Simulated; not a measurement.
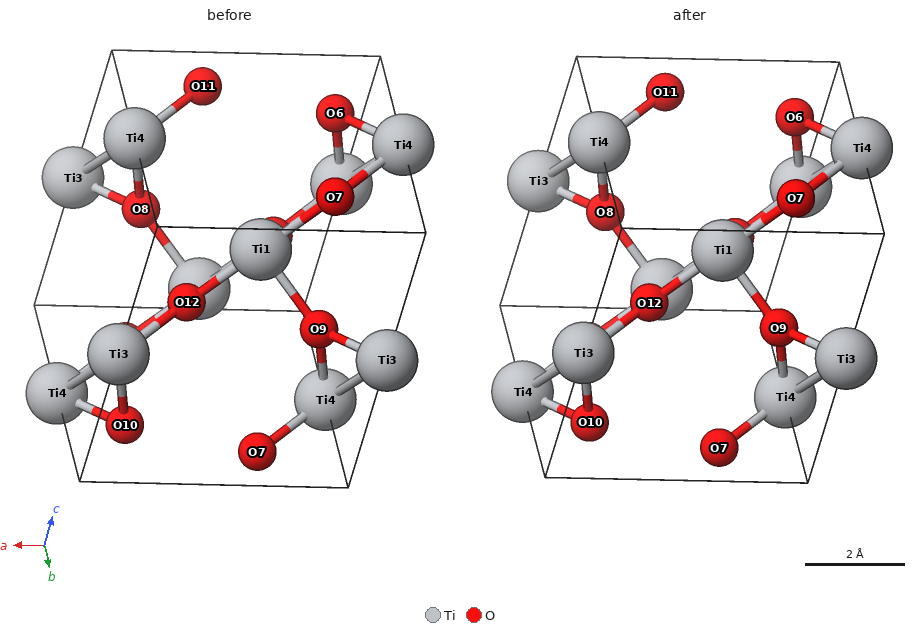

Left: crystalline TiO2. Right: the same structure after one change, at the same scale. A ball-and-stick model of the cell of the calculation, seen from a free direction.

The calculation used DFT PBE, scalar-relativistic, plane waves, PAW. (plane-wave cutoff 420 eV; k-point mesh 6 × 6 × 6; occupations gaussian; smearing width 0.02 eV; no spin polarisation)

Which change leads from the left to the right?

Answer. The volume is changed by −6.0 %. The cell's shape and the atoms are relaxed at that volume.

And its effect?

Answer. Cell: a = b = c 5.509 → 5.393 Å (−2.1 %), α 114.9° → 114.2°, β 106.8° → 107.1°, γ 106.8° → 107.1°. Volume −6.0 %. The largest moves relative to the cell, 0.014 Å, are those of O atoms. Ti stays in place. Some distances before and after: O–Ti 2.004 → 1.941 Å, Ti–Ti 2.964 → 2.928 Å, O–Ti 1.958 → 1.933 Å. The space group, which depends on the tolerance, stays P4_2/mnm (No. 136). The energy rises by 27.6 meV per atom. Pressure: 0.0 GPa before, 14.7 GPa after. The gap on the k-mesh: 1.86 eV before, 1.91 eV after.

Wall-clock times with 12 atoms in the input: PBE fixed-volume relaxation, 85 s; PBE cell relaxation, 3.5 min. They ran on 2 threads of AMD EPYC (Zen 3). The times give a sense of scale, and aren't a controlled comparison. The hosts were shared, so the times are rough. The program was a development build.
